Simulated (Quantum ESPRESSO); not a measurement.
**Single-point calculation, with input and output: HfS2 (part 2 of 2)**

HfS2 (P-3m1, 3 atoms in the cell); Kohn-Sham DFT of a periodic cell, PBE, SSSP 1.3 efficiency PBE, no spin polarisation (Quantum ESPRESSO 7.5); cutoff 816.34 eV, 8×8×5 k-mesh, fermi-dirac of 0.05 eV. The structure derives from a Materials Project entry. The volume is scaled by 1.06.

Geometry of the input (Å; fractional positions):
```
3.7110  0.0000  0.0000
-1.8555  3.2139  0.0000
0.0000  0.0000  6.1743
Hf 0.0000  0.0000  0.0000
S  0.3333  0.6667  0.2360
S  0.6667  0.3333  0.7640
```

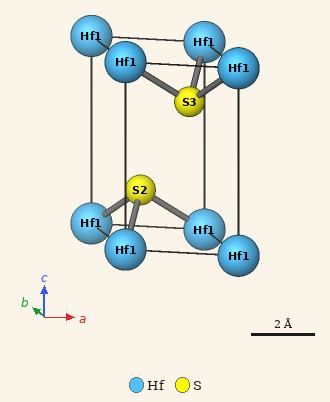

Figure 1. The input geometry (ball-and-stick view of the cell of the calculation, seen slightly off an axis; atoms are numbered from 1 in the order of the input).

**Log, continued**
```
   -56.2216 -24.8097 -24.7427 -24.7260  -6.4020  -5.4294   2.5471   3.1175
     3.5394   4.9656   5.1596   5.5622   7.9998   8.4671   9.2412  10.9314
    11.4104  12.8767  13.1923

          k = 0.0000 0.2887 0.0000 (  3897 PWs)   bands (ev):

   -56.2200 -24.8007 -24.7935 -24.7378  -6.1137  -5.2891   2.3914   3.0133
     3.5849   3.6941   5.0801   5.6522   7.7282   9.1720   9.4495  11.2367
    11.4844  13.2494  13.6016

          k = 0.0000 0.2887 0.1202 (  3919 PWs)   bands (ev):

   -56.2200 -24.8007 -24.7935 -24.7378  -6.0888  -5.3197   2.3111   3.0754
     3.6183   3.6615   5.1408   5.7284   7.6814   9.1808   9.6597  10.8834
    11.3292  13.1777  13.3757

          k = 0.0000 0.2887 0.2404 (  3900 PWs)   bands (ev):

   -56.2200 -24.8008 -24.7935 -24.7378  -6.0153  -5.4131   2.4247   2.9008
     3.6659   3.9097   5.1229   5.4738   7.6574   9.2036   9.7836  10.7447
    11.3564  13.0732  13.3656

          k = 0.0000 0.4330 0.0000 (  3909 PWs)   bands (ev):

   -56.2185 -24.8458 -24.7897 -24.7497  -5.6857  -5.2940   1.9296   3.1546
     3.4515   3.7523   4.8458   4.8786   7.4619   9.6705   9.8785  11.8353
    11.9030  13.0520  13.3606

          k = 0.0000 0.4330 0.1202 (  3895 PWs)   bands (ev):

   -56.2184 -24.8458 -24.7897 -24.7497  -5.7106  -5.2599   1.8294   2.9024
     3.6812   3.7019   4.9280   5.2137   7.4088   9.6686   9.8914  11.6460
    11.7220  12.6501  12.9175

          k = 0.0000 0.4330 0.2404 (  3895 PWs)   bands (ev):

   -56.2184 -24.8458 -24.7897 -24.7497  -5.6856  -5.2862   1.7941   2.7517
     3.6727   3.9458   4.9714   5.2669   7.3589   9.6917   9.8646  11.6077
    11.6813  12.4550  12.6204

          k = 0.0000-0.5774 0.0000 (  3926 PWs)   bands (ev):

   -56.2178 -24.8667 -24.7857 -24.7545  -5.5585  -5.2199   1.5044   3.3021
     3.7329   3.8118   4.3888   4.8163   7.3674   9.8798   9.8866  12.1240
    12.1624  12.5688  13.4524

          k = 0.0000-0.5774 0.1202 (  3894 PWs)   bands (ev):

   -56.2178 -24.8667 -24.7857 -24.7545  -5.5777  -5.1955   1.4774   3.1144
     3.6969   3.8521   4.6742   4.8722   7.3424   9.8838   9.8883  11.9273
    11.9901  12.7513  13.1058

          k = 0.0000-0.5774 0.2404 (  3888 PWs)   bands (ev):

   -56.2178 -24.8667 -24.7857 -24.7545  -5.6044  -5.1601   1.4320   2.9189
     3.6445   3.8977   4.9572   5.0705   7.2783   9.8787   9.9065  11.7986
    11.8341  12.3947  13.0318

          k = 0.1250 0.2165 0.0000 (  3915 PWs)   bands (ev):

   -56.2205 -24.8027 -24.7769 -24.7368  -6.2371  -5.2773   2.3046   3.0604
     3.5591   4.0922   4.9596   5.8422   8.2732   8.5216   9.4597  10.9792
    11.2900  13.0492  14.0322

          k = 0.1250 0.2165 0.1202 (  3909 PWs)   bands (ev):

   -56.2205 -24.8027 -24.7769 -24.7368  -6.1976  -5.3321   2.3987   3.0373
     3.5540   4.1429   4.9501   5.6928   8.3034   8.4675   9.5683  11.0509
    11.0912  13.2615  14.0209

          k = 0.1250 0.2165 0.2404 (  3905 PWs)   bands (ev):

   -56.2205 -24.8028 -24.7769 -24.7368  -6.1214  -5.4326   2.6229   2.8939
     3.5777   4.2897   4.9175   5.4037   8.3525   8.4014   9.7477  10.8332
    11.1412  13.5036  14.0639

          k = 0.1250 0.3608 0.0000 (  3882 PWs)   bands (ev):

   -56.2189 -24.8231 -24.7928 -24.7539  -5.7971  -5.3162   2.4241   3.0183
     3.2257   3.7598   4.4636   5.2888   8.0606   9.0921   9.9572  10.9604
    12.1724  13.4863  14.0503

          k = 0.1250 0.3608 0.1202 (  3903 PWs)   bands (ev):

   -56.2189 -24.8231 -24.7929 -24.7539  -5.7865  -5.3256   2.2971   2.8434
     3.5248   3.7340   4.5246   5.4068   7.9805   9.1560   9.9756  10.8965
    11.8038  13.2092  13.9914

          k = 0.1250 0.3608 0.2404 (  3901 PWs)   bands (ev):

   -56.2189 -24.8231 -24.7929 -24.7539  -5.7278  -5.3912   2.2660   2.6833
     3.6713   3.9494   4.5159   5.3306   7.9765   9.0790   9.9542  11.0770
    11.4815  13.1651  13.7540

          k = 0.1250 0.5052 0.0000 (  3904 PWs)   bands (ev):

   -56.2178 -24.8551 -24.7858 -24.7663  -5.5181  -5.2656   1.7677   3.0700
     3.7571   3.7795   4.2491   4.6311   7.9307   9.5983   9.8605  11.4637
    12.2467  13.3290  13.6067

          k = 0.1250 0.5052 0.1202 (  3895 PWs)   bands (ev):

   -56.2178 -24.8551 -24.7858 -24.7663  -5.5504  -5.2266   1.7214   2.9071
     3.6819   3.8928   4.3225   4.8845   7.8473   9.6099   9.8745  11.4055
    12.1872  13.0461  13.4270

          k = 0.1250 0.5052 0.2404 (  3895 PWs)   bands (ev):

   -56.2178 -24.8551 -24.7858 -24.7663  -5.5572  -5.2165   1.6914   2.7757
     3.6491   3.9891   4.4126   5.0426   7.7704   9.5924   9.8854  11.4204
    12.3354  12.6759  13.0363

          k = 0.2500 0.4330 0.0000 (  3899 PWs)   bands (ev):

   -56.2178 -24.8388 -24.7872 -24.7815  -5.4521  -5.3368   2.1973   2.8939
     3.3394   3.7512   4.0356   4.8453   8.5257   9.2241   9.8261  11.0487
    12.3770  13.2587  14.5945

          k = 0.2500 0.4330 0.1202 (  3899 PWs)   bands (ev):

   -56.2178 -24.8388 -24.7873 -24.7815  -5.4411  -5.3472   2.1806   2.7665
     3.3818   3.8860   4.0637   4.8417   8.5404   9.0927   9.8513  11.1369
    12.3396  13.5498  13.9970

          k = 0.2500 0.4330 0.2404 (  3895 PWs)   bands (ev):

   -56.2178 -24.8387 -24.7873 -24.7815  -5.4133  -5.3740   2.1528   2.6239
     3.4423   3.9460   4.2087   4.8455   8.5722   8.8949   9.8766  11.2660
    12.2932  13.6077  14.0679

          k = 0.2500 0.5774 0.0000 (  3902 PWs)   bands (ev):

   -56.2173 -24.8398 -24.8002 -24.7830  -5.3655  -5.2761   2.0751   2.8451
     3.1258   4.0167   4.0912   4.5057   8.5377   9.5073   9.6750  11.3341
    11.8436  13.1972  14.8759

          k = 0.2500 0.5774 0.1202 (  3885 PWs)   bands (ev):

   -56.2173 -24.8398 -24.8002 -24.7830  -5.3754  -5.2658   2.0877   2.7863
     3.1072   4.0426   4.1610   4.5065   8.5259   9.4508   9.6569  11.3919
    12.0191  13.3725  14.5532

          k = 0.2500 0.5774 0.2404 (  3879 PWs)   bands (ev):

   -56.2173 -24.8398 -24.8002 -24.7831  -5.3883  -5.2521   2.1033   2.7052
     3.1091   3.9750   4.2796   4.5755   8.4967   9.3942   9.6023  11.5275
    12.3629  13.5765  13.9176

          k = 0.0000 0.1443-0.1202 (  3908 PWs)   bands (ev):

   -56.2216 -24.8096 -24.7427 -24.7260  -6.4799  -5.3127   2.1501   3.2184
     3.5521   4.9943   5.5286   5.6812   8.0046   8.4847   9.0297  10.8800
    11.4948  12.2579  12.9661

          k = 0.0000 0.1443-0.2404 (  3910 PWs)   bands (ev):

   -56.2216 -24.8097 -24.7427 -24.7260  -6.4001  -5.4324   2.5708   3.0997
     3.5576   4.9236   5.2133   5.5119   7.9872   8.4759   9.2046  10.8820
    11.5540  13.0447  13.0595

          k = 0.0000 0.2887-0.1202 (  3919 PWs)   bands (ev):

   -56.2200 -24.8007 -24.7935 -24.7378  -6.0649  -5.3545   2.5898   2.8227
     3.7208   3.7629   5.0233   5.4087   7.7141   9.1888   9.4303  11.2710
    11.6164  13.1991  13.8534

          k = 0.0000 0.2887-0.2404 (  3900 PWs)   bands (ev):

   -56.2200 -24.8008 -24.7935 -24.7378  -5.9958  -5.4393   2.6291   2.7539
     3.7021   3.9678   5.0509   5.2767   7.6708   9.2073   9.5885  10.9864
    11.5337  13.2961  13.5905

          k = 0.0000 0.4330-0.1202 (  3895 PWs)   bands (ev):

   -56.2184 -24.8458 -24.7897 -24.7497  -5.6344  -5.3523   1.9528   2.9889
     3.7515   3.7858   4.6824   4.8410   7.4544   9.6929   9.8368  11.8930
    12.1079  12.6099  13.6321

          k = 0.0000 0.4330-0.2404 (  3895 PWs)   bands (ev):

   -56.2184 -24.8458 -24.7897 -24.7497  -5.6351  -5.3468   1.8678   2.7906
     3.7004   4.0343   4.9183   4.9201   7.3955   9.7067   9.8299  11.7054
    11.9838  12.3616  13.0794

          k =-0.1250 0.3608-0.1202 (  3903 PWs)   bands (ev):

   -56.2189 -24.8231 -24.7929 -24.7539  -5.7502  -5.3707   2.4668   2.7910
     3.4688   3.8792   4.4221   5.1465   8.1136   8.9696   9.9522  11.1247
    12.0338  13.5047  13.9329

          k =-0.1250 0.3608-0.2404 (  3901 PWs)   bands (ev):

   -56.2189 -24.8231 -24.7929 -24.7539  -5.6957  -5.4287   2.3601   2.6568
     3.6630   4.0359   4.4462   5.1565   8.0549   8.9726   9.9458  11.1799
    11.6067  13.5430  13.6825

          k =-0.1250 0.5052-0.1202 (  3895 PWs)   bands (ev):

   -56.2178 -24.8551 -24.7858 -24.7663  -5.5034  -5.2811   1.7669   2.9777
     3.7175   3.9361   4.2743   4.6265   7.9155   9.5658   9.8667  11.4759
    12.4104  13.0042  13.6518

          k =-0.1250 0.5052-0.2404 (  3895 PWs)   bands (ev):

   -56.2178 -24.8551 -24.7858 -24.7663  -5.5320  -5.2463   1.7190   2.8104
     3.6796   3.9825   4.4013   4.8942   7.8150   9.5645   9.8801  11.4456
    12.4920  12.8203  13.0381

     the Fermi energy is     6.6345 ev

!    total energy              =    -161.37079861 Ry
     estimated scf accuracy    <          5.2E-10 Ry
     smearing contrib. (-TS)   =      -0.00000002 Ry
     internal energy E=F+TS    =    -161.37079860 Ry

     The total energy is F=E-TS. E is the sum of the following terms:
     one-electron contribution =     -62.34174149 Ry
     hartree contribution      =      37.63900050 Ry
     xc contribution           =     -45.34246967 Ry
     ewald contribution        =     -91.32558793 Ry

     convergence has been achieved in  11 iterations

     Forces acting on atoms (cartesian axes, Ry/au):

     atom    1 type  1   force =    -0.00000000    0.00000000    0.00000000
     atom    2 type  2   force =    -0.00000000    0.00000000   -0.01819851
     atom    3 type  2   force =     0.00000000   -0.00000000    0.01819851

     Total force =     0.025737     Total SCF correction =     0.000065

     Computing stress (Cartesian axis) and pressure

          total   stress  (Ry/bohr**3)                   (kbar)     P=      -33.59
  -0.00026591  -0.00000000  -0.00000000          -39.12       -0.00       -0.00
   0.00000000  -0.00026591  -0.00000000            0.00      -39.12       -0.00
  -0.00000000  -0.00000000  -0.00015318           -0.00       -0.00      -22.53

=------------------------------------------------------------------------------=
   JOB DONE.
=------------------------------------------------------------------------------=
```

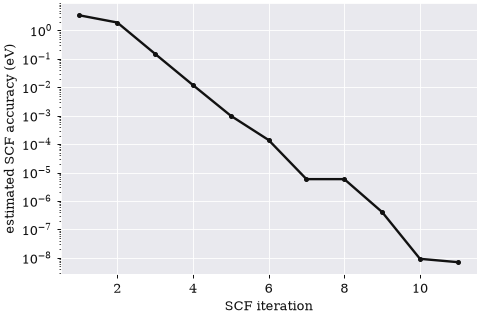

Figure 2. Convergence of the self-consistent field: estimated SCF accuracy against the iteration. The field takes 11 iterations in all.

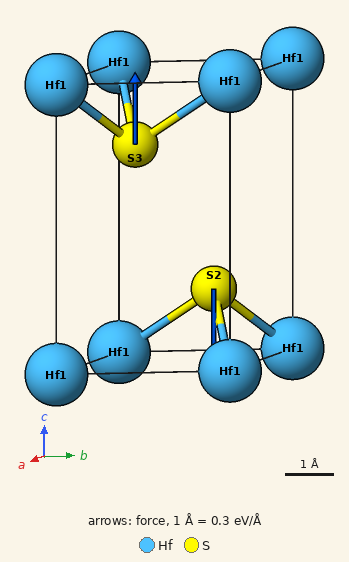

Figure 3. Forces on the atoms as blue arrows (ball-and-stick view of the cell of the calculation, seen slightly off an axis; atoms are numbered from 1 in the order of the input). The largest act on S2, S3 (0.47 eV/Å). The geometry is not a stationary point of this energy.

The PBE single point behind this (3 atoms in its input) took 69 s on one thread of Arm Neoverse V1. Launch command: `OMP_NUM_THREADS=1 pw.x -in pw.in > pw.out`. The host was shared with other jobs, which can slow a run.
